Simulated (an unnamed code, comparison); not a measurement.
System: BaMn₂Bi₂ (ThCr2Si2-type tetragonal), space group I4/mmm (No. 139).

How it was computed, with the unnamed code: density functional and related methods for the ideal system with static nuclei, beside a published experiment.

measurement temperature 300 K.

The measurement: powder XRD, Rietveld; ground Bi-flux crystals.

Settings: LDA: 420 eV, k mesh 12×12×12, own relaxed cell; PBE: 420 eV, k mesh 12×12×12, own relaxed cell; r2SCAN: 500 eV, k mesh 12×12×12, own relaxed cell.

Predict the angle Bi–Mn–Bi by several levels of theory beside the measured value. The cases: LDA; PBE; r2SCAN.

The measured value is 104.1 ± 0.1 °. Nearest: r2SCAN. From nearest to farthest: r2SCAN 105.2 (+1.1); PBE 105.7 (+1.6); LDA 106.1 (+2.0) (values in °). All levels lie above the measurement.

| source | bond angle (°) |
| --- | --- |
| LDA | 106.1 |
| PBE | 105.7 |
| r2SCAN | 105.2 |
| measured | 104.1 |

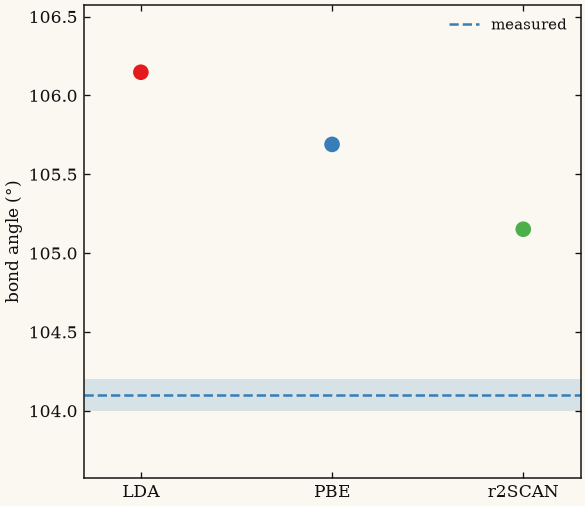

The band shows the stated uncertainty of the measurement.

Keep in mind: about the measurement: from powder refinement with broadened Bragg peaks; about the measurement and the calculation: same twofold tetrahedral angle, spanning Bi atoms one a apart; runs made as convergence tests (coarser mesh, lower cutoff, thinner slab) are left out here.

Notes kept with the whole set of runs made for this paper; some concern runs or levels that aren't shown here:
- the PBE run may lie on a higher electronic state than the lowest, so its differences and fits are less sure
- the r2SCAN run may lie on a higher electronic state than the lowest, so its differences and fits are less sure
- the LDA run may lie on a higher electronic state than the lowest, so its differences and fits are less sure
- the PBE (300 eV and coarse mesh) run may lie on a higher electronic state than the lowest, so its differences and fits are less sure
- Formation energies are given only at levels for which runs of the elements are at hand.
- Gaps are listed without sign. In a narrow-gap compound of elements this heavy, spin-orbit coupling can close the PBE gap and reopen it inverted, so a small PBE+SOC gap may stand for inverted bands; no parity analysis was made, and no spin-orbit shift is carried over from PBE.
- Runs in an order other than the parallel one start from the cell relaxed with parallel moments.
- Several LDA runs start on purpose from the saved state of the run before and warn of a different spin seed; their moments stay within 0.005 μB of the ground state's.
- Several PBE (300 eV and coarse mesh) runs start on purpose from the saved state of the run before and warn of a different spin seed; their moments stay within 0.005 μB of the ground state's.
- Several PBE runs start on purpose from the saved state of the run before and warn of a different spin seed; their moments stay within 0.005 μB of the ground state's.
- Several r2SCAN runs start on purpose from the saved state of the run before and warn of a different spin seed; their moments stay within 0.005 μB of the ground state's.
- The PBE (300 eV and coarse mesh) energy-volume fit is poor and is not used.
- The PBE without spin polarisation relaxation changes the shape of the cell by up to 13 % along one direction and so leaves the measured structure; properties taken at that cell are left out.
- The r2SCAN run 'volume x 1.040' ended as timeout.
- the start cell is a database cell that was itself relaxed by computation, not a measured one; it is no yardstick for the cells computed here.

Run times: 4 of the runs behind this (unnamed code; inputs of 5 atoms) took 7.7 to 11 min of wall time each, on 1 to 4 threads of various Arm Neoverse and Intel Xeon processors. Of these: PBE cell relaxation, 7.7 min on 4 threads; LDA cell relaxation, 9.5 min on 4 threads; r2SCAN cell relaxation, 9.6 min on 4 threads. Launch command of the longest: `dft run input.yaml --threads 1 --pin off --max-ram 2560MiB --backend cpu --events-out ev --progress --plain --runs-dir out`. This isn't a like-for-like benchmark. The hosts were shared, so the times are rough. The unnamed code was a development build.
